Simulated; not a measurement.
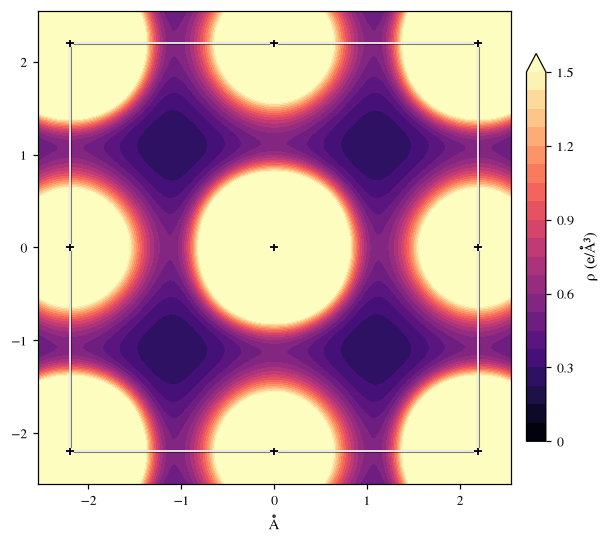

The valence pseudo-density on a plane through atoms (crosses mark nuclei in the plane).

All numbers below come from an electronic-structure code, Kohn-Sham DFT of a periodic cell, PBE with D4, built-in PAW.

Candidates:
A. TaN, a = 4.39 Å, b = 4.39 Å, c = 4.39 Å, α = 90.00°, β = 90.00°, γ = 90.00°. Space group Fm-3m; a structure from a database of computed crystals, not necessarily the ambient phase.
B. YbP, a = 5.54 Å, b = 5.54 Å, c = 5.54 Å, α = 90.00°, β = 90.00°, γ = 90.00°. Space group Fm-3m; no Hubbard U on the f states and no spin–orbit coupling; the program warned that a starting moment wasn't kept; spin-polarised, but the moments vanished.

Q: Which candidate gave the map?

A: Candidate A: TaN on the (001) plane of the conventional cell, which holds Ta and N. Ta–N (2.20 Å): the density is about 0.54 e/Å³ at the midpoint. Ta–Ta (3.11 Å): ρ at the midpoint is about 0.24 e/Å³.

Of two timed runs behind this (PBE+D4 cell relaxation; inputs of 2 atoms), the shorter needed 6.2 s of wall time and the longer 12 s, on 2 threads of Arm Neoverse V1. The hosts were shared, and the program was a development build.
